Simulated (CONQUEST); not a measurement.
# CdO: 7 runs along one coordinate

System: CdO (P6₃mc, 8 atoms in the cell).
Method: Kohn-Sham DFT of a periodic cell, PBEsol, PseudoDojo NC PBEsol, no spin polarisation (CONQUEST 1.3).

The 7 runs differ only in the geometry, by an even scaling of the cell at fixed fractional positions. The structure derives from a Materials Project entry.

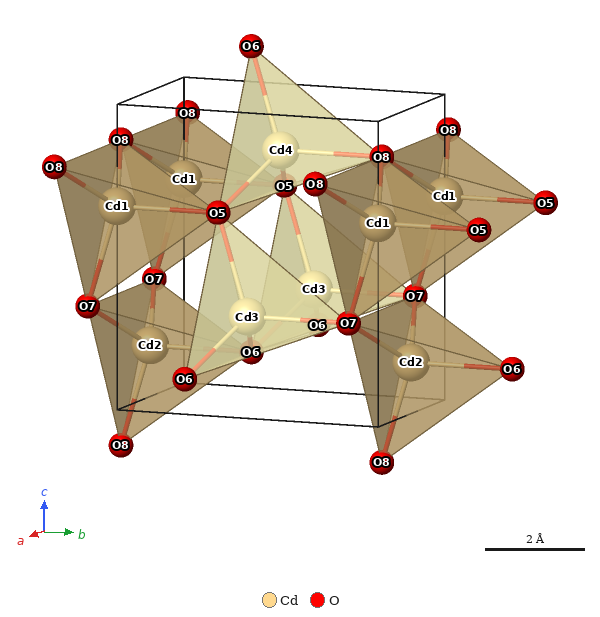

Figure 1. The structure of run 4 (polyhedral view of the cell of the calculation, seen slightly off an axis; polyhedra are completed across the faces of the cell; atoms are numbered from 1 in the order of the input). An atom can appear more than once, as a periodic image.

**Input of run 4**
```
IO.Title CdO
IO.Coordinates coords.dat
IO.FractionalAtomicCoords T
IO.Iprint 2
IO.Iprint_init 1
General.NumberOfSpecies 2
General.PseudopotentialType hamann
AtomMove.TypeOfRun static
AtomMove.FullStress T
Grid.PointsAlongX 40
Grid.PointsAlongY 60
Grid.PointsAlongZ 72
DM.SolutionMethod diagon
Diag.MPMesh T
Diag.GammaCentred T
Diag.MPMeshX 7
Diag.MPMeshY 5
Diag.MPMeshZ 4
Diag.kT 0.00183747
minE.SCTolerance 1e-6
SC.MaxIters 100
IO.AtomChargeOutput T
%block ChemicalSpeciesLabel
1 112.410 Cd
2 16.000 O
%endblock
```

Command:
```bash
OMP_NUM_THREADS=1 Conquest
```

Lattice vectors (Å) and fractional positions of run 4:
```
   3.643895    0.000000    0.000000
   0.000000    5.728494    0.000000
   0.000000    0.000000    6.311411
Cd  0.000000  0.998662  0.666667
Cd  0.500000  0.998662  0.166667
Cd  0.000000  0.498662  0.333333
Cd  0.500000  0.498662  0.833333
O   0.000000  0.386238  0.666667
O   0.500000  0.386238  0.166667
O   0.000000  0.886238  0.333333
O   0.500000  0.886238  0.833333
```

Run 3 has the same physical settings and fractional positions; its lattice vectors (Å) are:
```
   3.619438    0.000000    0.000000
   0.000000    5.690047    0.000000
   0.000000    0.000000    6.269051
```

**Results, with one run withheld**

| run | volume per atom (Å³) | free energy per atom, from the lowest run given (meV) | pressure (GPa) |
| --- | --- | --- | --- |
| 1 | 15.480 | 17.08 | 6.54 |
| 2 | 15.809 | 6.37 | 3.86 |
| 3 | 16.139 | ? | ? |
| 4 | 16.468 | 0.00 | −0.61 |
| 5 | 16.797 | 3.36 | −2.49 |
| 6 | 17.127 | 10.12 | −4.05 |
| 7 | 17.456 | 19.94 | −5.49 |

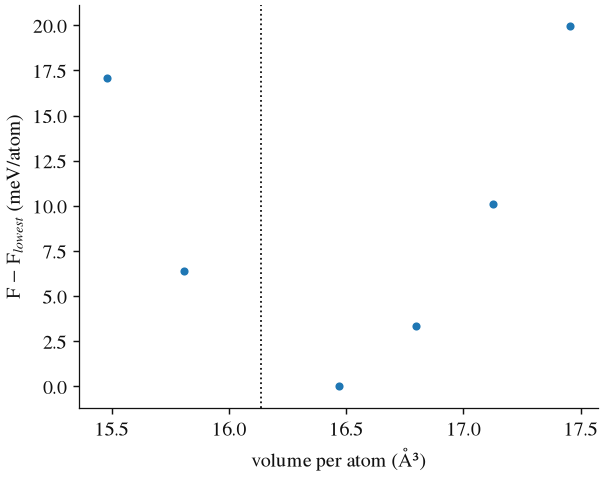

Figure 2. Free energy per atom of the runs given; the dotted line marks run 3.

Fit the runs given and predict run 3.

A cubic polynomial in V^(−2/3) (the Birch–Murnaghan form), fitted to the 6 runs given, misses them by at most 0.07 meV per atom. With x = V^(−2/3) − 0.15430 Å⁻², it reads F = 0.2099 − 824.07 x + 4.8043e+05 x² + 2.8455e+06 x³ (meV per atom). At run 3 it gives 0.87 meV per atom, and the run itself gives 0.98. The slope of the fit gives a pressure −dF/dV of 1.47 GPa there, and the run prints 1.56 GPa. The two needn't agree exactly: the fit is approximate, and the printed stress is taken on a finite basis. The fit has its minimum at 16.363 Å³ per atom, where V d²F/dV² gives 102 GPa. Cell shape and fractional positions are held, so this is the stiffness under even scaling; the relaxed bulk modulus wasn't computed.

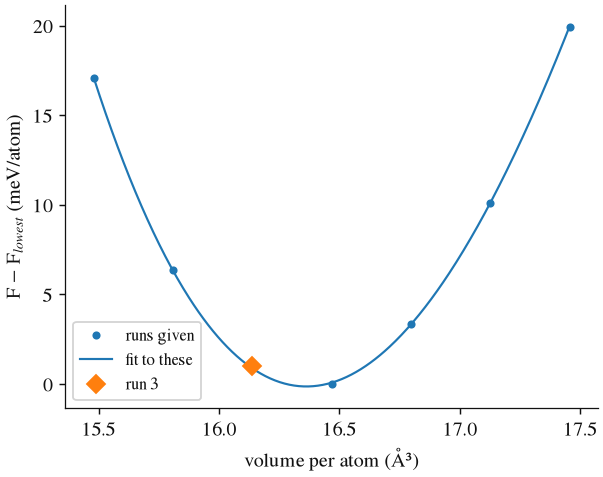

Figure 3. The fit and the withheld run.

**Some lines of the output (run 3)**
```
[...]
          DFT Total Energy                 :      -766.396537581628991 Ha
          Free Energy (E-TS)               :      -766.686628338132550 Ha
          DFT Total Energy                 :      -766.682721911612816 Ha
          Free Energy (E-TS)               :      -766.684577776438914 Ha
          DFT Total Energy                 :      -766.683550171245543 Ha
          Free Energy (E-TS)               :      -766.684279463168878 Ha
          DFT Total Energy                 :      -766.684179330871189 Ha
          Free Energy (E-TS)               :      -766.684279220579128 Ha
          DFT Total Energy                 :      -766.684180301877859 Ha
          Free Energy (E-TS)               :      -766.684278553885179 Ha
          DFT Total Energy                 :      -766.684181632660056 Ha
      | Free Energy as E-TS      =      -766.684278553885179 Ha
      |* DFT total energy        =      -766.684181632660056 Ha
    force: Average pressure:      1.56112086 GPa
```

Notes: With a small basis of atomic orbitals these values can differ much from converged plane-wave results.

Time and hardware: 7 timed runs behind this (PBEsol equation of state) took 81 to 88 s of wall time each (median 85 s), on one thread of Intel Xeon Platinum 8488C (Sapphire Rapids). The hosts were shared with other jobs, which can slow a run.
